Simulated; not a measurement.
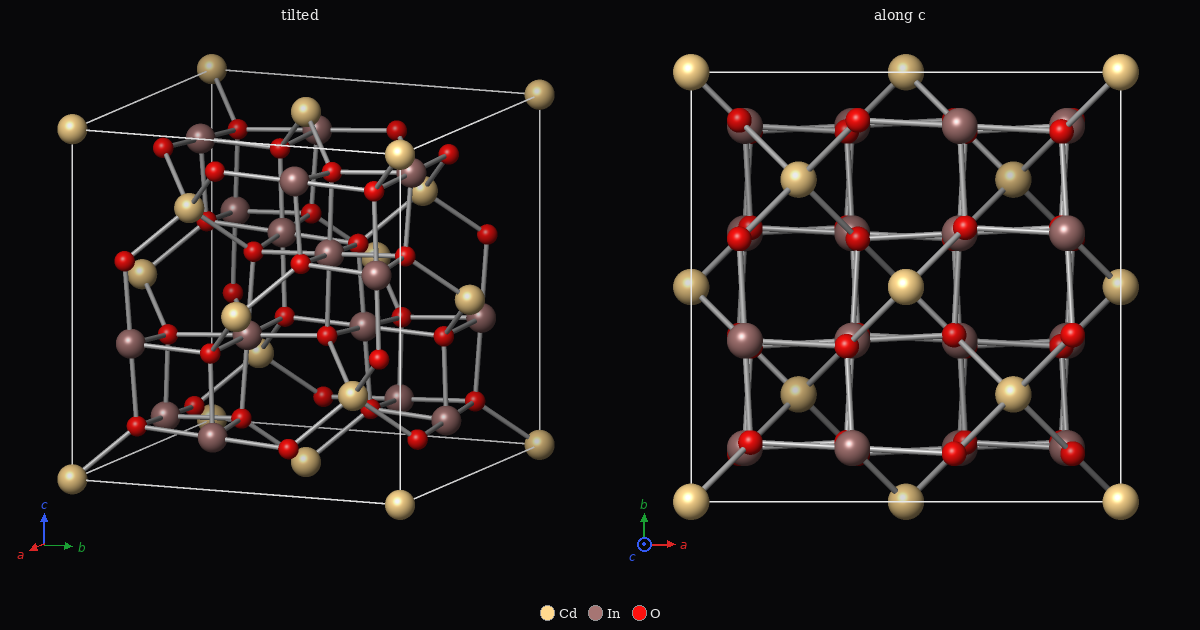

The figure gives a ball-and-stick picture of the atoms, viewed slightly off an axis and along the c axis. Thin lines show the conventional unit cell, with boundary atoms drawn in all their periodic places.

CdIn2O4, spinel, space group Fd-3m (No. 227), a = 9.201 Å, b = 9.201 Å, c = 9.201 Å, α = 90.00°, β = 90.00°, γ = 90.00°. The cell started as a structure listed in the Materials Project. Earlier steps of the study, as a rule a relaxation of our own, may have changed the cell and positions, so they can lie some per cent off the listed ones. A calculation with the program used it as input.

This one geometry was computed with an electronic-structure code (DFT, plane waves, PAW) at five levels of theory: PBE0, PBE, r2SCAN, PBE with spin-orbit coupling and HSE06. It was relaxed beforehand with r2SCAN.

Which level gives the highest pressure at this volume, and what does that say about its equilibrium volume?

Highest: PBE (5.4 GPa) and PBE with spin-orbit coupling (5.4 GPa), which points to the largest equilibrium volume. Lowest, with the smallest volume: PBE0 (-0.8 GPa) and HSE06 (-0.6 GPa). Levels within 0.5 GPa of each other can't be told apart.

How does the band gap change with the level of theory?

PBE with spin-orbit coupling: a gap of 1.06 eV, indirect; PBE: a gap of 1.07 eV, indirect; r2SCAN: a gap of 1.57 eV, indirect; HSE06: a gap of 2.53 eV, indirect; PBE0: a gap of 3.21 eV, indirect.

Collect the results in a table.

| level | cutoff (eV) | k-mesh of the run's cell | gap (eV) | pressure (GPa) |
| --- | --- | --- | --- | --- |
| PBE0 | 420 | 4×4×4 | 3.21 | -0.8 |
| PBE | 420 | 6×6×6 | 1.07 | 5.4 |
| r2SCAN | 500 | 6×6×6 | 1.57 | 0.0 |
| PBE with spin-orbit coupling | 420 | 6×6×6 | 1.06 | 5.4 |
| HSE06 | 420 | 4×4×4 | 2.53 | -0.6 |

Gaps are taken on the k-mesh or band path of each run.

Run times: 5 timed runs behind this (inputs of 14 atoms) needed 5.6 s to 1.8 min of wall time each (median 7.3 s), on one NVIDIA H100 GPU, with 2 threads of AMD EPYC 7R13 (Zen 3). Among them: PBE band structure, 5.6 s; r2SCAN single point, 7.3 s; PBE0 single point, 99 s; HSE06 single point, 1.8 min. This isn't a like-for-like benchmark. The hosts were shared, and the program was a development build.
